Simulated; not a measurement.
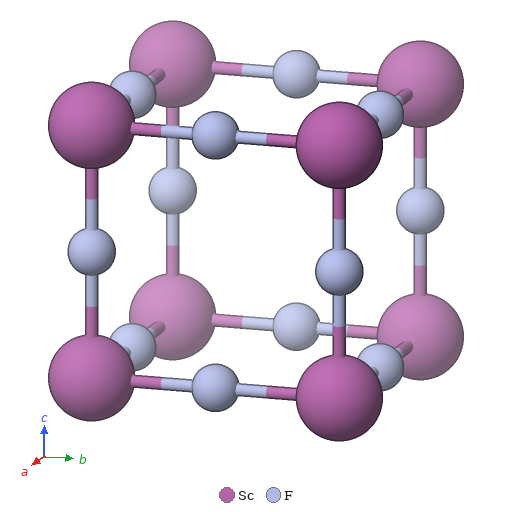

System: ScF₃, space group Pm-3m (No. 221). The picture shows the cell.

The given structure:
```
CELL_PARAMETERS angstrom
3.94623 0.00000 0.00000
0.00000 3.94623 0.00000
0.00000 0.00000 3.94623
ATOMIC_POSITIONS crystal
Sc 0.00000 0.00000 0.00000
F 0.50000 0.00000 0.00000
F 0.00000 0.50000 0.00000
F 0.00000 0.00000 0.50000
```

Method: Born effective charges by linear response at the zone centre, in units of the proton charge, Cartesian axes of the given cell; plane waves with PAW datasets. Level: LDA, no spin polarisation.

```
                            setting   value
                        wave cutoff  420 eV
                             k mesh   6×6×6
                        occupations   fixed
volume relative to the relaxed cell    0.98
```

Describe the result: the mean Born effective charge of each atom. The cases: Sc; F 1; F 2; F 3.

The largest in size is that of Sc, 3.98 e, and the charges add up to 0.00 e. F 1, F 2 and F 3 are equally anisotropic; for F 1: its diagonal components run from −2.70 to −0.64 e. The Born charge xx, in e, is 3.982 for Sc, −2.704 for F 1, −0.639 for F 2 and −0.639 for F 3. The Born charge zz, in e, is 3.982 for Sc, −0.639 for F 1, −0.639 for F 2 and −2.704 for F 3.

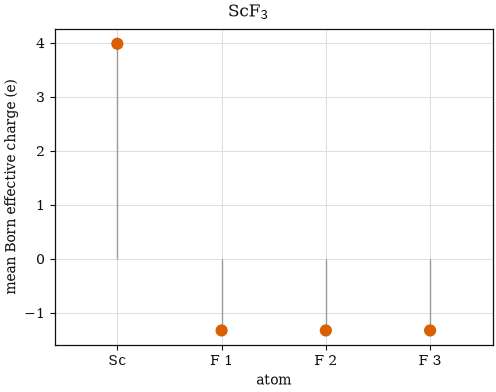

Time and hardware: the LDA phonon run behind this took 58 s on one thread of Arm Neoverse V1, with a peak memory of 0.62 GiB. The command was `dft run input.yaml --threads 1 --pin off --max-ram 3072MiB --backend cpu --events-out ev --progress --plain --runs-dir out`. The host was shared, and the program was a development build.
